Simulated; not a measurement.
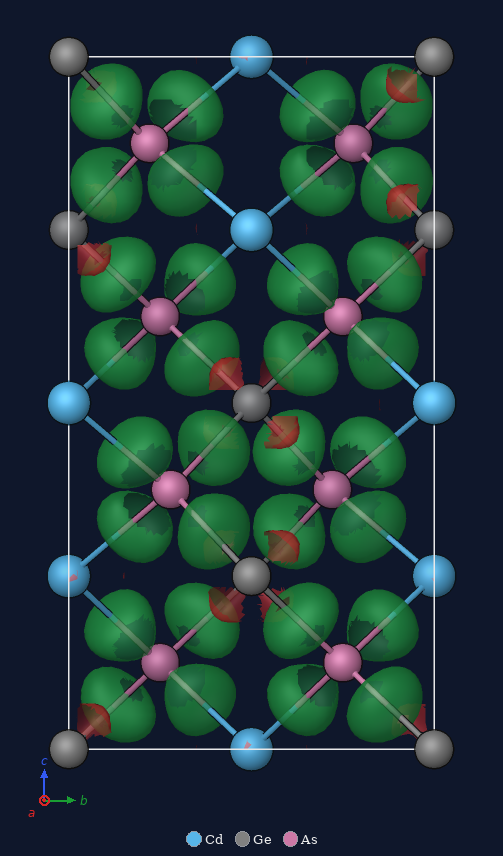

The picture shows: CdGeAs₂. Density of the crystal less the sum of free-atom densities: green surfaces at +0.04 and red ones at −0.04 e/Å³, in the conventional cell seen along the a axis (the regions close to the nuclei are left out). Cores are masked to 0.9 Å (Cd), 0.8 Å (Ge) and 0.8 Å (As).

Space group I-42d; the calculation finds a residual pressure of about −3 GPa at this fixed cell. The cell comes from a database of computed structures, not from a measurement.

Level of theory: DFT LDA, scalar-relativistic, plane waves, PAW.

In a PAW calculation such maps are meaningful between the atoms, not at the nuclei.

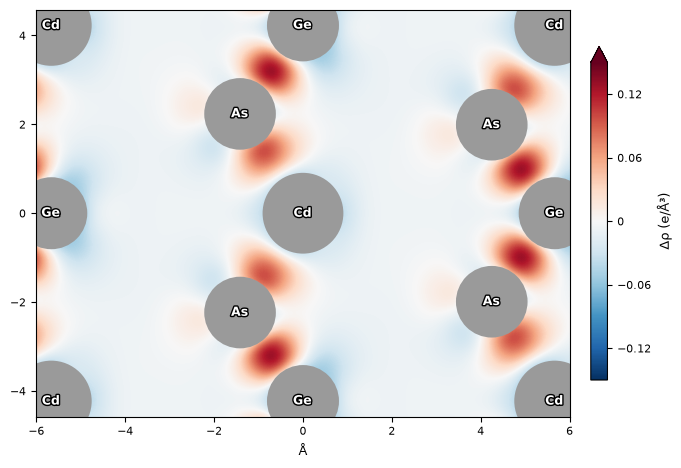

Second picture: a map on the (110) plane of the conventional cell, with grey discs over the atomic cores.

> What does the deformation density say about the bonding?

As–Ge (2.45 Å): Δρ is +0.13 e/Å³ at the midpoint, where it peaks: a build-up of bond charge.
As–Cd (2.65 Å): Δρ is +0.07 e/Å³ at the midpoint.
Over the whole cell, outside the masked cores, the largest gain, 0.13 e/Å³, lies 1.2 Å from a germanium nucleus and 1.2 Å from an arsenic one, and the largest loss lies at the edge of the masked core of Ge.
In all about 0.20 e an atom is rearranged against the free atoms.
Bader charges: Cd +0.39, Ge +0.44 and As −0.42 e.

The run behind this (8 atoms in its input) took 1.8 min of wall time on 2 threads of Arm Neoverse N1, with a peak memory of 0.65 GiB. Command: `dft run input.yaml --threads 2 --pin off --max-ram 4096MiB --backend cpu --events-out ev --progress --plain --runs-dir out`. The host was shared, and the program was a development build.
